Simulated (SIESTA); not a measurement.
**A series of single points on TaW**

System: TaW (Cmmm, 2 atoms in the cell).
Method: Kohn-Sham DFT of a periodic cell, PBEsol, PseudoDojo 0.4 standard, converted to PSML, no spin polarisation (SIESTA 5.4.2).

The 7 runs differ only in the geometry, by an even scaling of the cell at fixed fractional positions. The structure derives from a Materials Project entry.

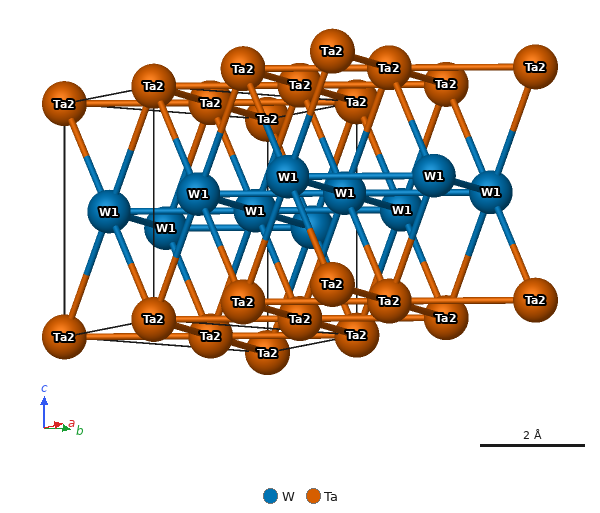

Figure 1. The structure of run 4 (ball-and-stick view of the cell 2 times as large as that of the calculation, set on its symmetry axes, repeated 3 × 1 × 1, seen at an oblique angle; atoms are numbered from 1 in the order of the input). An atom can appear more than once, as a periodic image.

### Input of run 4
```
SystemName                      TaW
SystemLabel                     TaW
NumberOfSpecies                 2
NumberOfAtoms                   2
%block ChemicalSpeciesLabel
  1  74 W
  2  73 Ta
%endblock ChemicalSpeciesLabel

LatticeConstant                 1.0 Ang
%block LatticeVectors
     1.6141287900    -2.3070255000     0.0000000000
     1.6141287900     2.3070255000     0.0000000000
     0.0000000000     0.0000000000     4.5213984100
%endblock LatticeVectors
AtomicCoordinatesFormat         Fractional
%block AtomicCoordinatesAndAtomicSpecies
     0.5000000000     0.5000000000     0.5000000000  1  W
     0.0000000000     0.0000000000     0.0000000000  2  Ta
%endblock AtomicCoordinatesAndAtomicSpecies

%block kgrid.MonkhorstPack
   10   0   0  0.0
    0  10   0  0.0
    0   0   6  0.0
%endblock kgrid.MonkhorstPack
XC.Functional                   GGA
XC.Authors                      PBEsol
PAO.BasisSize                   DZP
PAO.EnergyShift                 0.003 Ry
Mesh.Cutoff                     800 Ry
OccupationFunction              FD
ElectronicTemperature           0.05 eV
MaxSCFIterations                120
SCF.MustConverge                false
SCF.Mixer.Method                Pulay
SCF.Mixer.Weight                0.25
SCF.Mixer.History               8
SCF.DM.Tolerance                5.0e-05
SCF.H.Tolerance                 1.0e-03 eV
WriteForces                     true
Charge.Mulliken                 end
Charge.Hirshfeld                end
Charge.Voronoi                  end
SaveRho                         true
SaveElectrostaticPotential      true
%block PAO.Basis
  W 5
  n=5 0 2
    3.045 0.000
  n=6 0 2
    7.595 0.000
  n=5 1 2
    3.655 0.000
  n=6 1 1
    7.595
  n=5 2 2
    6.615 0.000
  Ta 5
  n=5 0 2
    3.138 0.000
  n=6 0 2
    7.687 0.000
  n=5 1 2
    3.782 0.000
  n=6 1 1
    7.687
  n=5 2 2
    7.138 0.000
%endblock PAO.Basis
```

Command:
```bash
siesta < TaW.fdf > TaW.out 2>&1
```

Run 2 has the same physical settings and fractional positions; its lattice vectors (Å) are:
```
   1.592314   -2.275846    0.000000
   1.592314    2.275846    0.000000
   0.000000    0.000000    4.460291
```

### Results, with one run withheld

| run | volume per atom (Å³) | free energy per atom, from the lowest run given (meV) | pressure (GPa) |
| --- | --- | --- | --- |
| 1 | 15.827 | 36.65 | 15.37 |
| 2 | 16.163 | ? | ? |
| 3 | 16.500 | 0.00 | 2.44 |
| 4 | 16.837 | 0.92 | −3.16 |
| 5 | 17.174 | 12.83 | −8.06 |
| 6 | 17.510 | 34.56 | −12.54 |
| 7 | 17.847 | 65.32 | −16.61 |

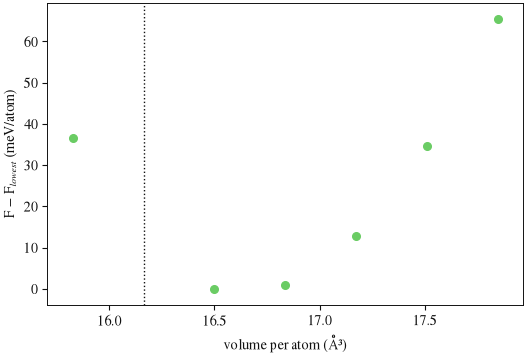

Figure 2. Free energy per atom of the runs given; the dotted line marks run 2.

Estimate the energy of run 2 from the others.

A cubic polynomial in V^(−2/3) (the Birch–Murnaghan form), fitted to the 6 runs given, misses them by at most 0.03 meV per atom. With x = V^(−2/3) − 0.15169 Å⁻², it reads F = 3.0269 − 4713 x + 1.3629e+06 x² + 1.8005e+06 x³ (meV per atom). At run 2 it gives 11.50 meV per atom, and the run itself gives 11.54. The slope of the fit gives a pressure −dF/dV of 8.61 GPa there, and the run prints 8.66 GPa. The fit has its minimum at 16.642 Å³ per atom, where V d²F/dV² gives 276 GPa. Cell shape and fractional positions are held, so this is the stiffness under even scaling; the relaxed bulk modulus wasn't computed.

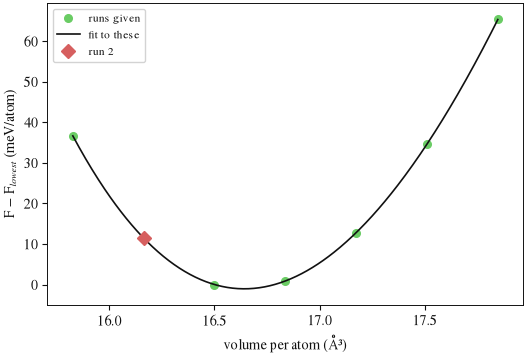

Figure 3. The fit and the withheld run.

### Some lines of the output (run 2)
```
[...]
outcell: Cell volume (Ang**3)        :     32.3269
stepf: Fermi-Dirac step function
siesta: Etot    =     -3833.244002
siesta: FreeEng =     -3833.254873
        iscf     Eharris(eV)        E_KS(eV)     FreeEng(eV)     dDmax    Ef(eV) dHmax(eV)
siesta: E_KS(eV) =            -3833.9062
siesta: E_KS - E_eggbox =     -3833.9062
siesta: Etot    =     -3833.906250
siesta: FreeEng =     -3833.919489
siesta:         Fermi =      -5.284119
siesta: Cell volume =         32.326939 Ang**3
    Orbital volume contribution        =           2.407401 eV
```

Notes: Points of doubt noted for this run: mulliken charges of long orbitals. Spin–orbit coupling is left out, which matters for Ta and W. With a small basis of atomic orbitals these values can differ much from converged plane-wave results.

Cost: 7 timed runs behind this (PBEsol single point; inputs of 2 atoms) took 56 to 65 s of wall time each (median 61 s), on one thread of Intel Xeon 6975P-C (Granite Rapids). Launch command of the longest: `siesta TaW.fdf > TaW.out 2>&1`. The hosts were shared with other jobs.
